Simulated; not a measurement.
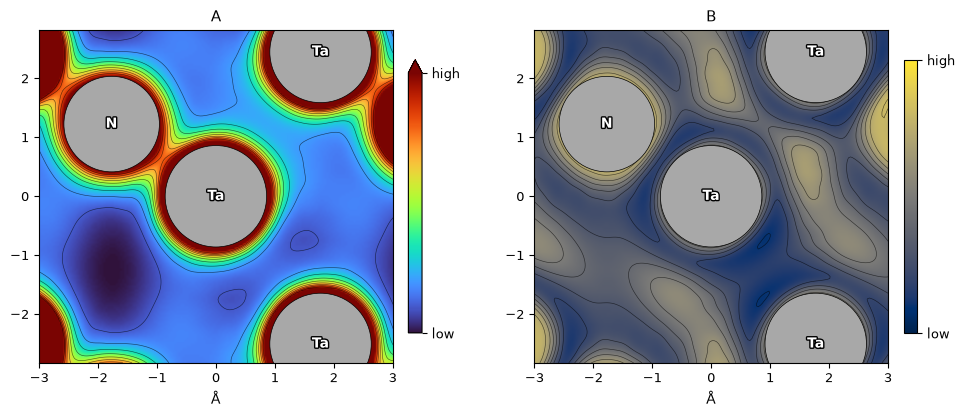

Ta₂N: 2 fields on the (100) plane of the conventional cell, with unlabelled colour scales. Grey discs cover the atomic cores.

Space group P-31m; a cell that goes back to a database of computed crystals (as listed there, or changed since), not necessarily the ambient phase; computed without spin polarisation; PAW files of the earlier set (soft_1).

All numbers below come from DFT PBE, scalar-relativistic, plane waves, PAW.

**Which field does each panel show? The fields are: electron localisation function and valence pseudo-density.**

Panel A: valence pseudo-density. Panel B: electron localisation function. From the grid: Ta–N (2.15 Å): ρ at the midpoint is about 0.62 e/Å³; the ELF peaks at about 0.80 in the valence shell of N, 0.6 Å from its nucleus, and drops to about 0.20 between the two atoms (no localised pair shows between them). Ta–Ta (3.03 Å): the density is about 0.28 e/Å³ at the midpoint; the ELF is about 0.40 at the midpoint.

Cost: the PBE single point behind this (9 atoms in its input) took 11 s of wall time on 4 threads of AMD EPYC 7B13 (Zen 3), with a peak memory of 0.9 GiB. The host was shared with other jobs. The program was a development build.
